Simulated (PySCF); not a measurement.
## Density-of-states run of Rh (part 2 of 2)

Rh (Fm-3m, 1 atom in the cell); Kohn-Sham DFT of a periodic cell in Gaussian orbitals, PBE, DZVP-MOLOPT-SR/GTH-PBE (PySCF 2.14.0); 6×6×6 k-mesh, fermi-dirac of 0.05 eV. The structure derives from an entry of the Crystallography Open Database. Its volume is 1.25 times that of the source entry. The run did not end well. It belongs to a series of runs on one base structure; here: volume = 1.25.

Geometry of the input (Å; fractional positions):
```
0.0000  2.0444  2.0444
2.0444  0.0000  2.0444
2.0444  2.0444  0.0000
Rh 0.0000  0.0000  0.0000
```

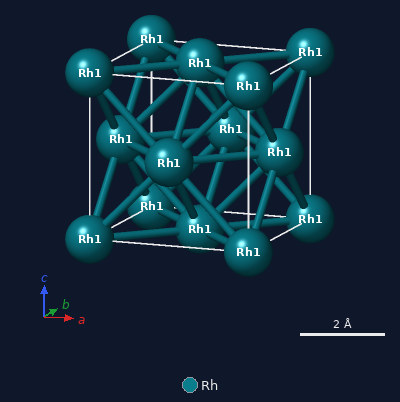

**Figure 1.** The input geometry (ball-and-stick view of the cell 4 times as large as that of the calculation, set on its symmetry axes, seen slightly off an axis; atoms are numbered from 1 in the order of the input). An atom can appear more than once, as a periodic image.

## Log, continued
```
194:  0.833333,  0.333333,  0.333333    1/216
195:  0.833333,  0.333333,  0.500000    1/216
196:  0.833333,  0.333333,  0.666667    1/216
197:  0.833333,  0.333333,  0.833333    1/216
198:  0.833333,  0.500000, -0.000000    1/216
199:  0.833333,  0.500000,  0.166667    1/216
200:  0.833333,  0.500000,  0.333333    1/216
201:  0.833333,  0.500000,  0.500000    1/216
202:  0.833333,  0.500000,  0.666667    1/216
203:  0.833333,  0.500000,  0.833333    1/216
204:  0.833333,  0.666667, -0.000000    1/216
205:  0.833333,  0.666667,  0.166667    1/216
206:  0.833333,  0.666667,  0.333333    1/216
207:  0.833333,  0.666667,  0.500000    1/216
208:  0.833333,  0.666667,  0.666667    1/216
209:  0.833333,  0.666667,  0.833333    1/216
210:  0.833333,  0.833333, -0.000000    1/216
211:  0.833333,  0.833333,  0.166667    1/216
212:  0.833333,  0.833333,  0.333333    1/216
213:  0.833333,  0.833333,  0.500000    1/216
214:  0.833333,  0.833333,  0.666667    1/216
215:  0.833333,  0.833333,  0.833333    1/216
time reversal: False
k-points in IBZ                         weights
  0:  0.000000,  0.000000,  0.000000    1/216
  1:  0.000000,  0.000000,  0.166667    1/216
  2:  0.000000,  0.000000,  0.333333    1/216
  3:  0.000000,  0.000000,  0.500000    1/216
  4:  0.000000,  0.000000,  0.666667    1/216
  5:  0.000000,  0.000000,  0.833333    1/216
  6: -0.000000,  0.166667,  0.000000    1/216
  7:  0.000000,  0.166667,  0.166667    1/216
  8:  0.000000,  0.166667,  0.333333    1/216
  9:  0.000000,  0.166667,  0.500000    1/216
 10:  0.000000,  0.166667,  0.666667    1/216
 11:  0.000000,  0.166667,  0.833333    1/216
 12: -0.000000,  0.333333,  0.000000    1/216
 13: -0.000000,  0.333333,  0.166667    1/216
 14:  0.000000,  0.333333,  0.333333    1/216
 15:  0.000000,  0.333333,  0.500000    1/216
 16:  0.000000,  0.333333,  0.666667    1/216
 17:  0.000000,  0.333333,  0.833333    1/216
 18: -0.000000,  0.500000,  0.000000    1/216
 19: -0.000000,  0.500000,  0.166667    1/216
 20: -0.000000,  0.500000,  0.333333    1/216
 21:  0.000000,  0.500000,  0.500000    1/216
 22:  0.000000,  0.500000,  0.666667    1/216
 23:  0.000000,  0.500000,  0.833333    1/216
 24: -0.000000,  0.666667,  0.000000    1/216
 25: -0.000000,  0.666667,  0.166667    1/216
 26: -0.000000,  0.666667,  0.333333    1/216
 27: -0.000000,  0.666667,  0.500000    1/216
 28:  0.000000,  0.666667,  0.666667    1/216
 29:  0.000000,  0.666667,  0.833333    1/216
 30: -0.000000,  0.833333,  0.000000    1/216
 31: -0.000000,  0.833333,  0.166667    1/216
 32: -0.000000,  0.833333,  0.333333    1/216
 33: -0.000000,  0.833333,  0.500000    1/216
 34: -0.000000,  0.833333,  0.666667    1/216
 35: -0.000000,  0.833333,  0.833333    1/216
 36:  0.166667, -0.000000, -0.000000    1/216
 37:  0.166667,  0.000000,  0.166667    1/216
 38:  0.166667,  0.000000,  0.333333    1/216
 39:  0.166667,  0.000000,  0.500000    1/216
 40:  0.166667,  0.000000,  0.666667    1/216
 41:  0.166667,  0.000000,  0.833333    1/216
 42:  0.166667,  0.166667,  0.000000    1/216
 43:  0.166667,  0.166667,  0.166667    1/216
 44:  0.166667,  0.166667,  0.333333    1/216
 45:  0.166667,  0.166667,  0.500000    1/216
 46:  0.166667,  0.166667,  0.666667    1/216
 47:  0.166667,  0.166667,  0.833333    1/216
 48:  0.166667,  0.333333,  0.000000    1/216
 49:  0.166667,  0.333333,  0.166667    1/216
 50:  0.166667,  0.333333,  0.333333    1/216
 51:  0.166667,  0.333333,  0.500000    1/216
 52:  0.166667,  0.333333,  0.666667    1/216
 53:  0.166667,  0.333333,  0.833333    1/216
 54:  0.166667,  0.500000,  0.000000    1/216
 55:  0.166667,  0.500000,  0.166667    1/216
 56:  0.166667,  0.500000,  0.333333    1/216
 57:  0.166667,  0.500000,  0.500000    1/216
 58:  0.166667,  0.500000,  0.666667    1/216
 59:  0.166667,  0.500000,  0.833333    1/216
 60:  0.166667,  0.666667,  0.000000    1/216
 61:  0.166667,  0.666667,  0.166667    1/216
 62:  0.166667,  0.666667,  0.333333    1/216
 63:  0.166667,  0.666667,  0.500000    1/216
 64:  0.166667,  0.666667,  0.666667    1/216
 65:  0.166667,  0.666667,  0.833333    1/216
 66:  0.166667,  0.833333,  0.000000    1/216
 67:  0.166667,  0.833333,  0.166667    1/216
 68:  0.166667,  0.833333,  0.333333    1/216
 69:  0.166667,  0.833333,  0.500000    1/216
 70:  0.166667,  0.833333,  0.666667    1/216
 71:  0.166667,  0.833333,  0.833333    1/216
 72:  0.333333, -0.000000, -0.000000    1/216
 73:  0.333333, -0.000000,  0.166667    1/216
 74:  0.333333,  0.000000,  0.333333    1/216
 75:  0.333333,  0.000000,  0.500000    1/216
 76:  0.333333,  0.000000,  0.666667    1/216
 77:  0.333333,  0.000000,  0.833333    1/216
 78:  0.333333,  0.166667, -0.000000    1/216
 79:  0.333333,  0.166667,  0.166667    1/216
 80:  0.333333,  0.166667,  0.333333    1/216
 81:  0.333333,  0.166667,  0.500000    1/216
 82:  0.333333,  0.166667,  0.666667    1/216
 83:  0.333333,  0.166667,  0.833333    1/216
 84:  0.333333,  0.333333,  0.000000    1/216
 85:  0.333333,  0.333333,  0.166667    1/216
 86:  0.333333,  0.333333,  0.333333    1/216
 87:  0.333333,  0.333333,  0.500000    1/216
 88:  0.333333,  0.333333,  0.666667    1/216
 89:  0.333333,  0.333333,  0.833333    1/216
 90:  0.333333,  0.500000,  0.000000    1/216
 91:  0.333333,  0.500000,  0.166667    1/216
 92:  0.333333,  0.500000,  0.333333    1/216
 93:  0.333333,  0.500000,  0.500000    1/216
 94:  0.333333,  0.500000,  0.666667    1/216
 95:  0.333333,  0.500000,  0.833333    1/216
 96:  0.333333,  0.666667,  0.000000    1/216
 97:  0.333333,  0.666667,  0.166667    1/216
 98:  0.333333,  0.666667,  0.333333    1/216
 99:  0.333333,  0.666667,  0.500000    1/216
100:  0.333333,  0.666667,  0.666667    1/216
101:  0.333333,  0.666667,  0.833333    1/216
102:  0.333333,  0.833333,  0.000000    1/216
103:  0.333333,  0.833333,  0.166667    1/216
104:  0.333333,  0.833333,  0.333333    1/216
105:  0.333333,  0.833333,  0.500000    1/216
106:  0.333333,  0.833333,  0.666667    1/216
107:  0.333333,  0.833333,  0.833333    1/216
108:  0.500000, -0.000000, -0.000000    1/216
109:  0.500000, -0.000000,  0.166667    1/216
110:  0.500000, -0.000000,  0.333333    1/216
111:  0.500000,  0.000000,  0.500000    1/216
112:  0.500000,  0.000000,  0.666667    1/216
113:  0.500000,  0.000000,  0.833333    1/216
114:  0.500000,  0.166667, -0.000000    1/216
115:  0.500000,  0.166667,  0.166667    1/216
116:  0.500000,  0.166667,  0.333333    1/216
117:  0.500000,  0.166667,  0.500000    1/216
118:  0.500000,  0.166667,  0.666667    1/216
119:  0.500000,  0.166667,  0.833333    1/216
120:  0.500000,  0.333333, -0.000000    1/216
121:  0.500000,  0.333333,  0.166667    1/216
122:  0.500000,  0.333333,  0.333333    1/216
123:  0.500000,  0.333333,  0.500000    1/216
124:  0.500000,  0.333333,  0.666667    1/216
125:  0.500000,  0.333333,  0.833333    1/216
126:  0.500000,  0.500000,  0.000000    1/216
127:  0.500000,  0.500000,  0.166667    1/216
128:  0.500000,  0.500000,  0.333333    1/216
129:  0.500000,  0.500000,  0.500000    1/216
130:  0.500000,  0.500000,  0.666667    1/216
131:  0.500000,  0.500000,  0.833333    1/216
132:  0.500000,  0.666667,  0.000000    1/216
133:  0.500000,  0.666667,  0.166667    1/216
134:  0.500000,  0.666667,  0.333333    1/216
135:  0.500000,  0.666667,  0.500000    1/216
136:  0.500000,  0.666667,  0.666667    1/216
137:  0.500000,  0.666667,  0.833333    1/216
138:  0.500000,  0.833333,  0.000000    1/216
139:  0.500000,  0.833333,  0.166667    1/216
140:  0.500000,  0.833333,  0.333333    1/216
141:  0.500000,  0.833333,  0.500000    1/216
142:  0.500000,  0.833333,  0.666667    1/216
143:  0.500000,  0.833333,  0.833333    1/216
144:  0.666667, -0.000000, -0.000000    1/216
145:  0.666667, -0.000000,  0.166667    1/216
146:  0.666667, -0.000000,  0.333333    1/216
147:  0.666667, -0.000000,  0.500000    1/216
148:  0.666667,  0.000000,  0.666667    1/216
149:  0.666667,  0.000000,  0.833333    1/216
150:  0.666667,  0.166667, -0.000000    1/216
151:  0.666667,  0.166667,  0.166667    1/216
152:  0.666667,  0.166667,  0.333333    1/216
153:  0.666667,  0.166667,  0.500000    1/216
154:  0.666667,  0.166667,  0.666667    1/216
155:  0.666667,  0.166667,  0.833333    1/216
156:  0.666667,  0.333333, -0.000000    1/216
157:  0.666667,  0.333333,  0.166667    1/216
158:  0.666667,  0.333333,  0.333333    1/216
159:  0.666667,  0.333333,  0.500000    1/216
160:  0.666667,  0.333333,  0.666667    1/216
161:  0.666667,  0.333333,  0.833333    1/216
162:  0.666667,  0.500000, -0.000000    1/216
163:  0.666667,  0.500000,  0.166667    1/216
164:  0.666667,  0.500000,  0.333333    1/216
165:  0.666667,  0.500000,  0.500000    1/216
166:  0.666667,  0.500000,  0.666667    1/216
167:  0.666667,  0.500000,  0.833333    1/216
168:  0.666667,  0.666667,  0.000000    1/216
169:  0.666667,  0.666667,  0.166667    1/216
170:  0.666667,  0.666667,  0.333333    1/216
171:  0.666667,  0.666667,  0.500000    1/216
172:  0.666667,  0.666667,  0.666667    1/216
173:  0.666667,  0.666667,  0.833333    1/216
174:  0.666667,  0.833333,  0.000000    1/216
175:  0.666667,  0.833333,  0.166667    1/216
176:  0.666667,  0.833333,  0.333333    1/216
177:  0.666667,  0.833333,  0.500000    1/216
178:  0.666667,  0.833333,  0.666667    1/216
179:  0.666667,  0.833333,  0.833333    1/216
180:  0.833333, -0.000000, -0.000000    1/216
181:  0.833333, -0.000000,  0.166667    1/216
182:  0.833333, -0.000000,  0.333333    1/216
183:  0.833333, -0.000000,  0.500000    1/216
184:  0.833333, -0.000000,  0.666667    1/216
185:  0.833333, -0.000000,  0.833333    1/216
186:  0.833333,  0.166667, -0.000000    1/216
187:  0.833333,  0.166667,  0.166667    1/216
188:  0.833333,  0.166667,  0.333333    1/216
189:  0.833333,  0.166667,  0.500000    1/216
190:  0.833333,  0.166667,  0.666667    1/216
191:  0.833333,  0.166667,  0.833333    1/216
192:  0.833333,  0.333333, -0.000000    1/216
193:  0.833333,  0.333333,  0.166667    1/216
194:  0.833333,  0.333333,  0.333333    1/216
195:  0.833333,  0.333333,  0.500000    1/216
196:  0.833333,  0.333333,  0.666667    1/216
197:  0.833333,  0.333333,  0.833333    1/216
198:  0.833333,  0.500000, -0.000000    1/216
199:  0.833333,  0.500000,  0.166667    1/216
200:  0.833333,  0.500000,  0.333333    1/216
201:  0.833333,  0.500000,  0.500000    1/216
202:  0.833333,  0.500000,  0.666667    1/216
203:  0.833333,  0.500000,  0.833333    1/216
204:  0.833333,  0.666667, -0.000000    1/216
205:  0.833333,  0.666667,  0.166667    1/216
206:  0.833333,  0.666667,  0.333333    1/216
207:  0.833333,  0.666667,  0.500000    1/216
208:  0.833333,  0.666667,  0.666667    1/216
209:  0.833333,  0.666667,  0.833333    1/216
210:  0.833333,  0.833333, -0.000000    1/216
211:  0.833333,  0.833333,  0.166667    1/216
212:  0.833333,  0.833333,  0.333333    1/216
213:  0.833333,  0.833333,  0.500000    1/216
214:  0.833333,  0.833333,  0.666667    1/216
215:  0.833333,  0.833333,  0.833333    1/216

******** <class 'pyscf.scf.hf.SmearingKsymAdaptedKRKS_Scanner'> ********
method = SmearingKsymAdaptedKRKS_Scanner
initial guess = minao
damping factor = 0
level_shift factor = 0
DIIS = <class 'pyscf.scf.diis.CDIIS'>
diis_start_cycle = 1
diis_space = 8
diis_damp = 0
SCF conv_tol = 1e-07
SCF conv_tol_grad = None
SCF max_cycles = 60
direct_scf = True
direct_scf_tol = 1e-13

******** PBC SCF flags ********
N kpts (BZ) = 216
N kpts (IBZ) = 216
Exchange divergence treatment (exxdiv) = ewald
    madelung (= occupied orbital energy shift) = 0.0988965041215012
    Total energy shift due to Ewald probe charge = -1/2 * Nelec*madelung = -0.840620285033
DF object = <pyscf.pbc.df.fft.FFTDF object>
XC functionals = pbe
small_rho_cutoff = 0
Uniform grid, mesh = [25 25 25]
Set gradient conv threshold to 0.000316228
nelec by numeric integration = 17.000000000000007
init E= -109.981879191253
    sigma = 0.00183747  Optimized mu = 0.795510674775  entropy = 0.296881153945
RuntimeError: Symmetry broken solution found.                                         This is probably due to KUHF calculations                                         with integer occupation numbers.                                         Try use smearing or turn off symmetry.
```

## Outcome

| quantity | value |
| --- | --- |
| outcome | ended with an error |
| space group (tolerance 0.01 Å) | Fm-3m (225) |
| hardware | 4 threads of Intel Xeon @ 2.90GHz (Ice Lake), 192 GiB of memory available, shared host |

The run ended with an error.
